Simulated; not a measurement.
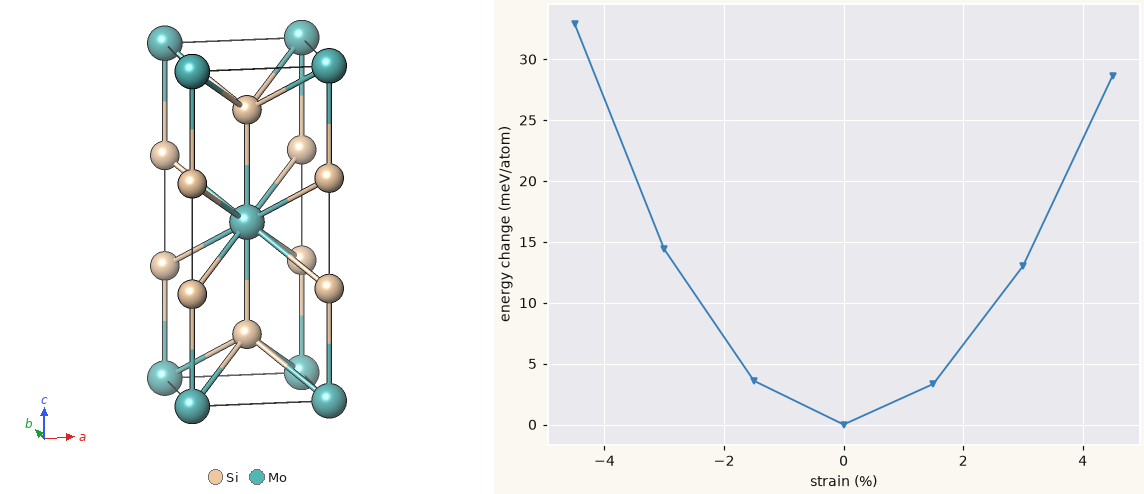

Plotted: energy change against strain for Si₂Mo, space group I4/mmm (No. 139). The cell is drawn beside the plot.

Starting cell:
```yaml
crystal:
  lattice:
    - [3.19007, 0.00000, 0.00000]
    - [0.00000, 3.19007, 0.00000]
    - [0.00000, 0.00000, 7.82138]
  atoms:
    - { symbol: Si, position: [0.00000, 0.00000, 0.33506] }
    - { symbol: Si, position: [0.50000, 0.50000, 0.16494] }
    - { symbol: Si, position: [0.50000, 0.50000, 0.83506] }
    - { symbol: Si, position: [0.00000, 0.00000, 0.66494] }
    - { symbol: Mo, position: [0.00000, 0.00000, 0.00000] }
    - { symbol: Mo, position: [0.50000, 0.50000, 0.50000] }
```

How it was computed, with an electronic-structure code: energy, stress and cell of a relaxed crystal along a series of strains, atoms and what the cell freedom names relaxed within the symmetry; stress is positive in compression; plane waves with PAW datasets, Γ-centred k mesh; energies extrapolated to zero smearing. Level: PBEsol, no spin polarisation.

```csv
setting,value
wave cutoff,420 eV
k mesh,12×12×6
occupations,Gaussian
smearing width,0.1 eV
strain kind,uniaxial along a
cell freedom,"lengths b and c free, angles held"
```

From this curve and the settings, what does the calculation give for the volume change, c/a and stress xx at the same points?

The volume change rises from −2.61 % at strain −4.5 % to 2.75 % at 4.5 %. The c/a falls from 2.5845 at strain −4.5 % to 2.3329 at 4.5 %. The stress xx falls from 17.86 GPa at strain −4.5 % to −15.10 GPa at 4.5 %, and changes sign near 0.0 %.

```tsv
strain (%)	volume change (%)	c/a	stress xx (GPa)
-4.5	-2.61	2.5845	17.86
-3.0	-1.75	2.5384	11.57
-1.5	-0.89	2.4939	5.70
0.0	0.00	2.4518	0.04
1.5	0.90	2.4104	-5.35
3.0	1.82	2.3710	-10.38
4.5	2.75	2.3329	-15.10
```

Limits of the calculation: given cell holds a small stress on this mesh.

Wall times with 6 atoms in the input: PBEsol single point, 11 s; PBEsol cell relaxation (6 runs), 83 s to 2.8 min each. They ran on one thread of Intel Xeon Platinum 8375C (Ice Lake). Launch command: `dft run input.yaml --threads 1 --pin off --max-ram 2560MiB --backend cpu --events-out ev --progress --plain --runs-dir out`. The times give a sense of scale, and aren't a controlled comparison. The hosts were shared, so the times are rough. The program was a development build.
